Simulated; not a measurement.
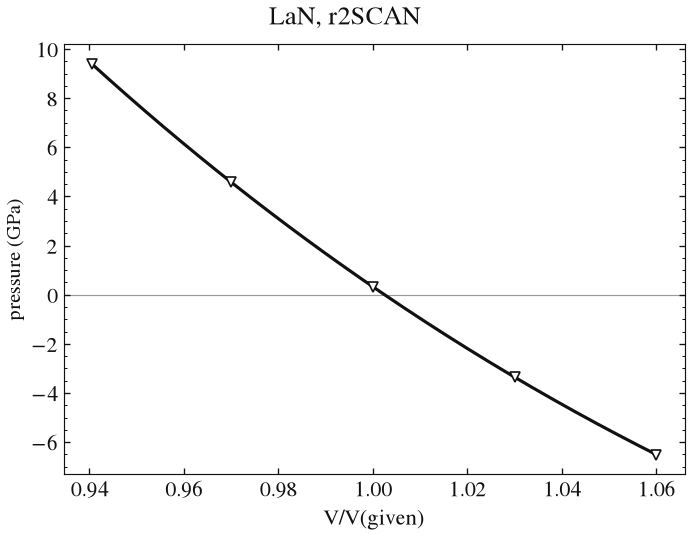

The plot gives the computed pressure against V/V(given) for LaN, space group Fm-3m (No. 225).

Cell as given: a = 3.748 Å, b = 3.748 Å, c = 3.748 Å, α = 60.00°, β = 60.00°, γ = 60.00°; 2 atoms.

How it was computed, with an electronic-structure code: periodic Kohn-Sham DFT of a crystal at fixed atoms, scaled to the stated factor times the given cell; pressure positive in compression. Level: r2SCAN.

| setting | value |
| --- | --- |
| method | frozen-core PAW |
| relativity | scalar |
| k mesh | 12×12×12 |
| occupations | Fermi–Dirac |
| smearing width | 0.05 eV |
| wave cutoff | 500 eV |
| PAW set | soft_2 |

V(given) is 18.62 Å³/atom.

> How does the pressure vary with V/V(given)?

It falls from 9.4 GPa at V/V(given) 0.941 to −6.5 GPa at 1.060, and changes sign near 1.003.

> What does the calculation give for the volume at zero pressure from a fit of the pressures?

18.7 Å³/atom.

Keep in mind: PAW files made with PBE; no spin-orbit coupling on heavy atoms; small gap, it may come from the mesh.

The computed values:

```json
{"V/V(given)": "0.941", "pressure (GPa)": "9.4"}
{"V/V(given)": "0.970", "pressure (GPa)": "4.6"}
{"V/V(given)": "1.000", "pressure (GPa)": "0.3"}
{"V/V(given)": "1.030", "pressure (GPa)": "-3.4"}
{"V/V(given)": "1.060", "pressure (GPa)": "-6.5"}
```

Run times: 5 timed runs behind this (inputs of 2 atoms) needed 6.4 to 16 s of wall time each (median 7.5 s), on one thread (processor not recorded). Launch command: `dft run input.yaml --threads 1 --pin off --max-ram 2048MiB --backend cpu --events-out ev --progress --plain --runs-dir out`. The program was a development build.
